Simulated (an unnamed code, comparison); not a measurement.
System: BaSn₅ (hexagonal), space group P6/mmm (No. 191).

How it was computed, with the unnamed code: density functional and related methods for the ideal system with static nuclei, beside a published experiment.

The measurement: single-crystal X-ray diffraction; Sn self-flux grown single crystal.

Settings: LDA: 420 eV, k mesh 9×9×6, own relaxed cell; PBE: 420 eV, k mesh 9×9×6, own relaxed cell; PBE+D3(BJ): 420 eV, k mesh 9×9×6, own relaxed cell; PBEsol: 420 eV, k mesh 9×9×6, own relaxed cell; r2SCAN: 500 eV, k mesh 9×9×6, own relaxed cell.

Describe the result: the lattice constant a (P6/mmm, standard setting) by several levels of theory beside the measured value. The cases: LDA; PBE; PBE+D3(BJ); PBEsol; r2SCAN.

The measured value is 5.37 Å. Nearest: PBE+D3(BJ). From nearest to farthest: PBE+D3(BJ) 5.366 (−0.1 %); PBEsol 5.345 (−0.5 %); r2SCAN 5.401 (+0.6 %); PBE 5.446 (+1.4 %); LDA 5.289 (−1.5 %) (values in Å). The measurement lies within the span of the levels: LDA falls short and PBE overshoots, the usual pattern of over- and underbinding.

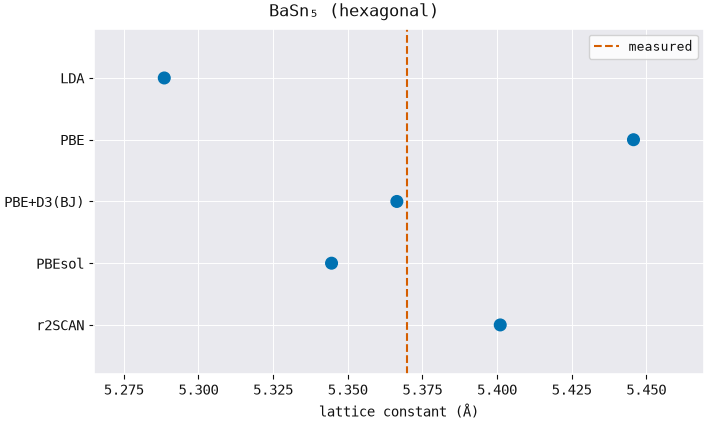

Note: about the measurement and the calculation: same quantity of the same hexagonal phase; measured at room temperature, computed with static nuclei; runs made as convergence tests (coarser mesh, lower cutoff, thinner slab) are left out here.

Notes kept with the whole set of runs made for this paper; some concern runs or levels that aren't shown here:
- Warning in the output of PBE, cutoff lowered to 240 eV probe on 6×6×4, PBE, cutoff lowered to 240 eV relax on 9×9×6, PBE, cutoff lowered to 240 eV tightm on 9×9×6: Warning: basis.ecutwfc = 240 eV is below the records' recommended 420 eV, and the density's cutoff is lower with it unless basis.ecutrho_ratio is high enough to keep the records' density cutoff: compare with a run at a higher cutoff
- Cells, moduli and phonons were computed without spin-orbit coupling.
- The levels marked 'coarse k mesh' or 'cutoff lowered' are unconverged on purpose, to show what the saving costs.
- The runs used are flagged as follows: the cutoff lies below the one recommended for the datasets (PBE, cutoff lowered to 240 eV probe on 6×6×4, PBE, cutoff lowered to 240 eV relax on 9×9×6, PBE, cutoff lowered to 240 eV tightm on 9×9×6).
- The levels differ in their occupations: smearing of 0.15 eV for PBE, coarse k mesh, PBE, cutoff lowered to 240 eV, PBE, PBEsol, r2SCAN; smearing of 0.1 eV for LDA, PBE+D3(BJ).

Run times: 15 of the runs behind this (unnamed code; inputs of 6 atoms) took 1.7 s to 2.6 min of wall time each (median 13 s), on 1 to 4 threads of various AMD EPYC and Arm Neoverse processors. Of these: PBEsol single point, 1.7 s on 4 threads; PBE single point (2 runs), 1.9 to 3.7 s each on one thread; PBEsol cell relaxation (2 runs), 10 to 13 s each on 4 threads; PBE cell relaxation (5 runs), 5.2 to 85 s each on 1 to 4 threads; LDA cell relaxation, 2.4 min on 2 threads; PBE+D3(BJ) cell relaxation, 2.6 min on 2 threads. Launch command of the longest: `dft run input.yaml --threads 2 --pin off --max-ram 5120MiB --backend cpu --events-out ev --progress --plain --runs-dir out`. The times give a sense of scale, and aren't a controlled comparison. The hosts were shared, so the times are rough. The unnamed code was a development build.
